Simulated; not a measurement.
Consider Al2Cu.

The calculation's input:

```
crystal:
  lattice:
    - [-2.0303375, 2.0303375, 2.851094]
    - [2.0303375, -2.0303375, 2.851094]
    - [2.0303375, 2.0303375, -2.851094]
  atoms:
    - { symbol: Al, position: [0.75, 0.25, 0.5] }
    - { symbol: Al, position: [0.25, 0.75, 0.5] }
    - { symbol: Cu, position: [0.5, 0.5, 0.0] }
basis:
  ecutwfc: 520.0
kpoints:
  mp_grid: { grid: [14, 14, 14] }
hamiltonian:
  xc: lda
  pseudopotentials: { kind: paw, paw: { folder: soft_1 } }
scf:
  occupations: { method: gaussian, width: 0.1 }
output:
  forces: true
  stress: true
  eigenvalues: true
  write_density: true
  write_potential: true
  elf: true
  volumetric_format: npy
relax:
  adjacent_minimum: "off"
  f_tol: 0.005
  max_steps: 80
  cell: { stress_tol: 0.05 }
```

Run with:

```sh
dft run input.yaml --threads 4 --pin off --max-ram 8192MiB --backend cpu --events-out ev --progress --plain --runs-dir out
```

Below, planes, directions and counts refer to the conventional cell (a = 5.67 Å, b = 5.67 Å, c = 5.67 Å, α = 90.00°, β = 90.00°, γ = 90.00°).

The fields are those of the run's last geometry, not of the input's.

Space group Fm-3m; a cell that goes back to a database of computed crystals (as listed there, or changed since), not necessarily the ambient phase; computed without spin polarisation; PAW files of the earlier set (soft_1).

These are results of an electronic-structure code, DFT LDA, scalar-relativistic, plane waves, PAW, not measurements.

### What will maps of the valence pseudo-density and electron localisation function show?

Al–Cu (2.46 Å): ρ at the midpoint is about 0.34 e/Å³; the ELF peaks at about 0.70 between the atoms.

### Does the calculation make it a metal, or give it a gap?

It is metallic or semimetallic at this level of theory: no gap opens.

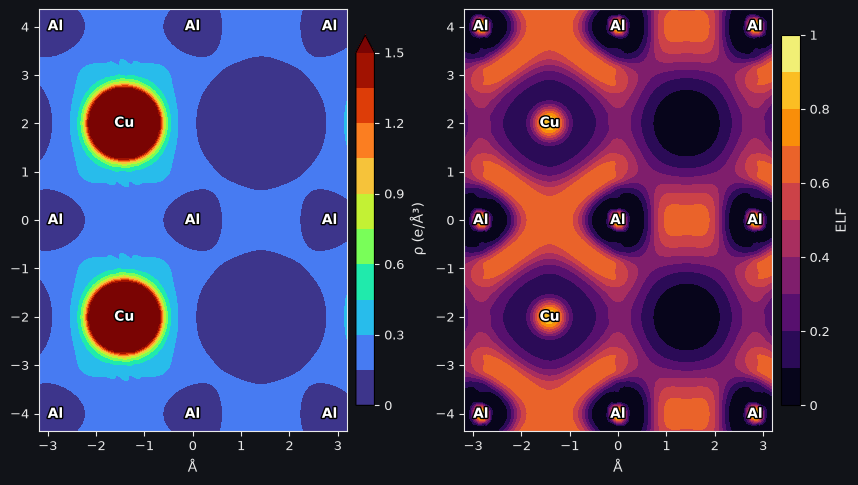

Computed valence pseudo-density and electron localisation function on the (101̄) plane of the conventional cell, in this order. 

The density is the valence pseudo-density of a PAW calculation; it isn't the true density close to the nuclei.

A run of the LDA cell relaxation behind this (3 atoms in its input) needed 23 s (wall time) on 4 threads of Arm Neoverse V1, with a peak memory of 0.54 GiB. The host was shared with other jobs. The program was a development build.
